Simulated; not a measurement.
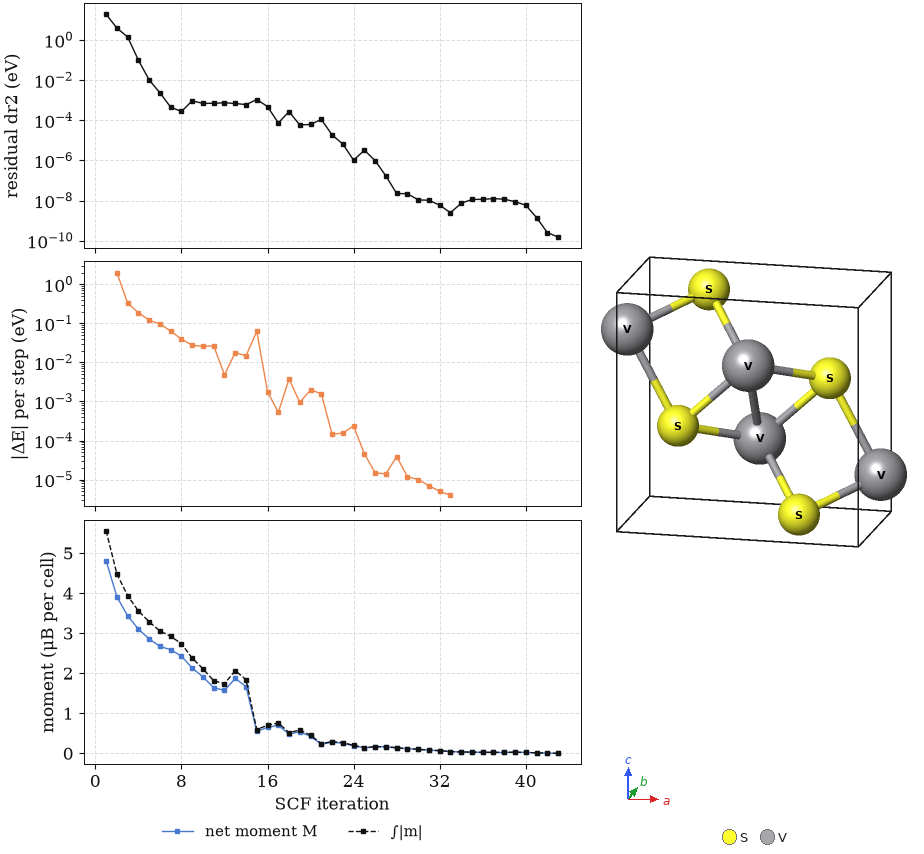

Beside the plot: the structure in its conventional cell.

The plot shows the SCF iterations of a calculation: density residual dr2, step-to-step change of the Harris–Foulkes energy, magnetic moments. Energy differences below 3 × 10⁻⁶ eV aren't drawn. dr2 is the charge part; the magnetisation has a residual of its own.

System: VS (Pnma, 8 atoms in the cell).
Method: DFT, PBE, PAW, plane waves, scalar-relativistic; cutoff 420 eV, 4×6×4 k-mesh, Fermi–Dirac smearing of 0.02 eV, collinear spins.

### Did the calculation converge?

The run converged; it took 43 iterations. The residual falls unevenly and jumps up by a factor of two or more 4 times on the way down. The program keeps the magnetisation out of the quasi-Newton mixer until iteration 8 and then restarts the mixer with it. The program put off closing at iteration 36, as the moment had not settled.

### What happens to the magnetisation?

The net moment goes from 4.8 to 0.0 μB per cell. ∫|m| ends at 0.0 μB, so the magnetism dies out.

The run behind this (8 atoms in its input) needed 61 s on 2 threads (processor not recorded). The program was a development build.
